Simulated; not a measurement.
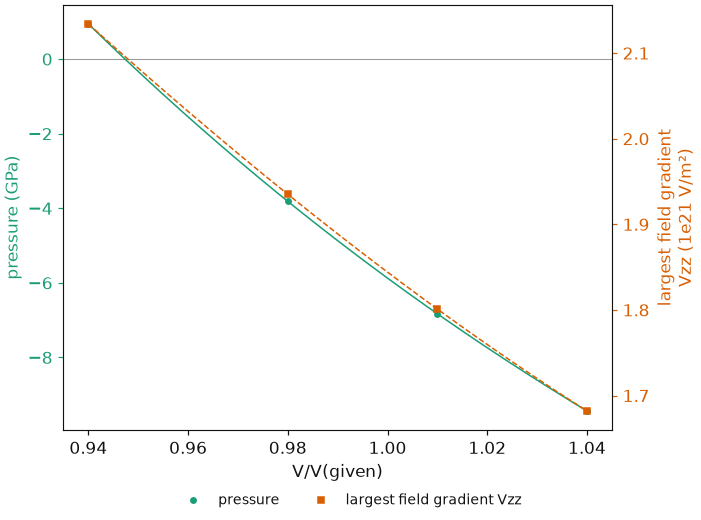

Computed with an electronic-structure code: periodic Kohn-Sham DFT of a crystal at fixed atoms, scaled to the stated factor times the given cell; pressure positive in compression. Level: PBEsol.

method frozen-core PAW; relativity scalar; k mesh 14×14×8; occupations Fermi–Dirac; smearing width 0.05 eV; wave cutoff 420 eV; PAW set soft_2.

Starting cell:
```
Ti
1.0
     2.95000    0.00000    0.00000
    -1.47500    2.55480    0.00000
     0.00000    0.00000    4.68600
Ti
2
Direct
  0.33333 0.66667 0.25000
  0.66667 0.33333 0.75000
```

Pressure and largest field gradient Vzz against V/V(given) for Ti, space group P6_3/mmc (No. 194).

V(given) is 17.66 Å³/atom.

The pressure falls from 0.9 GPa at V/V(given) 0.94 to −9.4 GPa at 1.04, and changes sign near 0.95. The largest field gradient Vzz falls from 2.134 1e21 V/m² at V/V(given) 0.94 to 1.682 1e21 V/m² at 1.04.

Limits of the calculation: PAW files made with PBE; no gap: field gradients move with the k mesh; the atomic fractions, and in a volume scan the shape, are frozen while scaling, which makes layered, chain and framework solids too stiff.

Input of one of the runs behind the figure:
```
crystal:
  lattice:
    - [2.9597985897, 0.0, 0.0]
    - [-1.4798992949, 2.5632607688, 0.0]
    - [0.0, 0.0, 4.7015682207]
  atoms:
    - { symbol: Ti, position: [0.3333333333, 0.6666666667, 0.25] }
    - { symbol: Ti, position: [0.6666666667, 0.3333333333, 0.75] }
kpoints:
  mp_grid: { grid: [14, 14, 8] }
scf:
  occupations: { method: fermi_dirac, width: 0.05 }
hamiltonian:
  xc: pbesol
  pseudopotentials: { kind: paw }
output:
  forces: true
  stress: true
  eigenvalues: true
  efg: { contact_densities: true }
```

Run as:
```bash
dft run input.yaml --threads 1 --pin off --max-ram 3072MiB --backend cpu --events-out ev --progress --plain --runs-dir out
```

Timing: 4 timed runs behind this (inputs of 2 atoms) took 4 to 4.4 s of wall time each, on one thread of Arm Neoverse V1. The hosts were shared with other jobs. The program was a development build.
